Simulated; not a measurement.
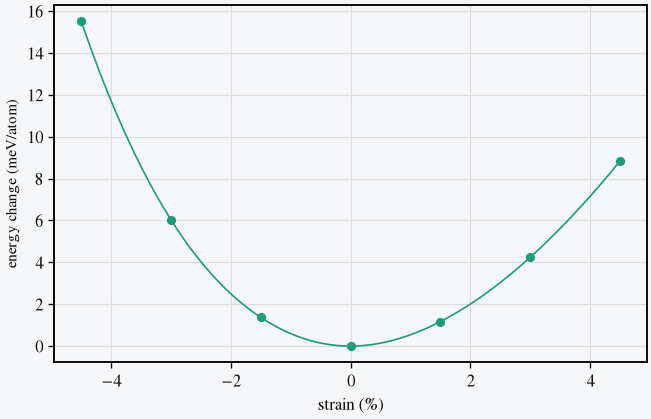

The figure shows the energy change against strain.

Calculation: energy, stress and cell of a relaxed crystal along a series of strains, atoms and what the cell freedom names relaxed within the symmetry; stress is positive in compression; plane waves with PAW datasets, Γ-centred k mesh; energies extrapolated to zero smearing. Level: PBEsol, no spin polarisation.

> For which of these solids was it computed?
A. MgS, P6_3mc (No. 186), 22.5 Å³/atom, strain kind shear ca
B. BaTiO₃, P4mm (No. 99), 12.7 Å³/atom, strain kind clamped c
C. CuI, P4/nmm (No. 129), 25.9 Å³/atom, strain kind uniaxial a

B, BaTiO₃: energy change from 0.00 meV/atom to 15.51 meV/atom. The others give: MgS, energy change from 0.00 meV/atom to 9.93 meV/atom; CuI, energy change from 0.00 meV/atom to 18.38 meV/atom.

For MgS, limits of the calculation: odd k mesh can miss points on the zone edge.

Cost: 20 timed runs behind this (inputs of 4 to 5 atoms) took 2.9 to 93 s of wall time each (median 39 s), on one thread of various Arm Neoverse and Intel Xeon processors. The hosts were shared, so the times are rough. The program was a development build.
